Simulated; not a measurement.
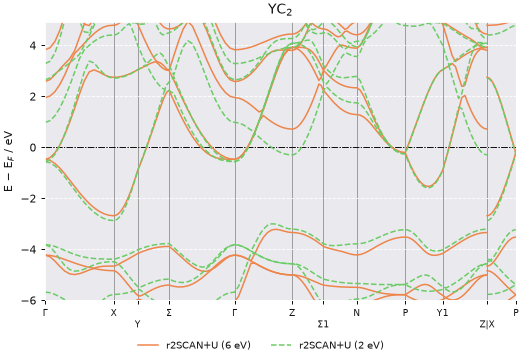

Band structures of YC2, space group I4/mmm, 3 atoms in the primitive cell (a = 3.677 Å, c = 6.188 Å (tetragonal axes)), by two methods on the same cell. Each is counted from its own Fermi level.

Question: What changes from one method to the other?

Answer: Both give a metal. Levels within 1 eV of the Fermi level in either run differ by 0.30 eV on average and by 1.01 eV at most (between Γ and Z). Filled levels 1 to 5 eV under it lie 0.22 eV deeper on average in r2SCAN+U (6 eV) than in r2SCAN+U (2 eV).

Settings. r2SCAN+U (6 eV): Y d U = 6 eV, built-in PAW, no spin polarisation, no spin-orbit coupling, 10×10×10 k mesh, 500 eV cutoff, Fermi-Dirac smearing of 0.05 eV. r2SCAN+U (2 eV): Y d U = 2 eV, built-in PAW, no spin polarisation, no spin-orbit coupling, 10×10×10 k mesh, 500 eV cutoff, Fermi-Dirac smearing of 0.05 eV.

In reduced coordinates of the cell that was run, X is (0.5, −0.5, 0), Y is (0.5, −0.5, 0.177), Σ is (0.338, −0.338, 0.338), Z is (0.5, 0.5, −0.5), Σ1 is (0.662, 0.338, −0.338), N is (0.5, 0, 0), P is (0.75, −0.25, −0.25) and Y1 is (0.823, 0.177, −0.5). Bands are joined in order of energy. The cell is at 2 GPa in r2SCAN+U (2 eV) and 6 GPa in r2SCAN+U (6 eV). U without spin polarisation on a metal has little footing. The U is typed as a test and isn't derived for this compound. The PAW data sets were made with another functional. The k mesh is thin for a metal, so its Fermi level is uncertain.

Run times: of two timed runs behind this (r2SCAN+U band structure; inputs of 3 atoms), the shorter took 7.5 s of wall time and the longer 7.6 s, on 2 threads of Arm Neoverse V2. Launch command: `dft run input.yaml --threads 2 --pin off --max-ram 5632MiB --backend cpu --events-out ev --progress --plain --runs-dir out`. The hosts were shared, so the times are rough. The program was a development build.
